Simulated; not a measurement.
Run report: TaN, single-point calculation (part 4 of 4)

TaN (6 atoms in the cell); DFT PBEsol+U, scalar-relativistic, plane waves, PAW, Ueff = 7 eV on Ta atom 1 d; Ueff = 7 eV on Ta atom 2 d; Ueff = 7 eV on Ta atom 3 d, spin-polarised; cutoff 420 eV, 4×4×7 k-mesh, Gaussian smearing of 0.05 eV, collinear spins. The structure derives from an entry of the Crystallography Open Database. The run did not end well. It belongs to a series of runs on one base structure; here: site moments held.

Geometry of the input (Å; fractional positions):
```
5.1850  0.0000  0.0000
-2.5925  4.4903  0.0000
0.0000  0.0000  2.9080
Ta 0.0000  0.0000  0.0000
Ta 0.3333  0.6667  0.5000
Ta 0.6667  0.3333  0.5000
N  0.5000  0.0000  0.0000
N  0.5000  0.5000  0.0000
N  0.0000  0.5000  0.0000
```

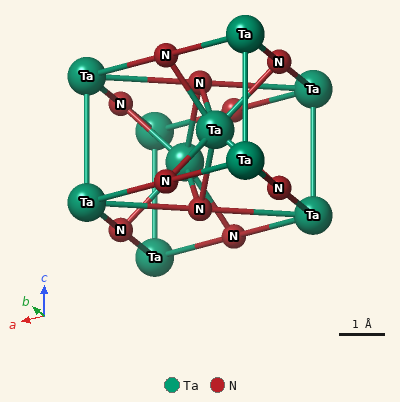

The structure (ball-and-stick view of the cell of the calculation, seen at an oblique angle).

## What went wrong

The run did not converge: “did not converge after 150 iterations: delta_e = 7.71e-3 (threshold 1.00e-4), under the density mixer `msr1`, which `scf.mixing.algorithm: auto` chose by the deck's other keys (type `scf.mixing.algorithm: msr1` to keep it) …” Its last values aren't those of a finished run. Notes on the run: the SCF threshold is looser than advised for the printed stress.

Time and hardware: the run behind this (6 atoms in its input) lasted 16 s of wall time on 4 threads of Arm Neoverse V2, with a peak memory of 0.38 GiB. Launch command: `dft run input.yaml --threads 4 --pin off --max-ram 6144MiB --backend cpu --events-out ev --progress --plain --runs-dir out`. The host was shared with other jobs. The program was a development build.
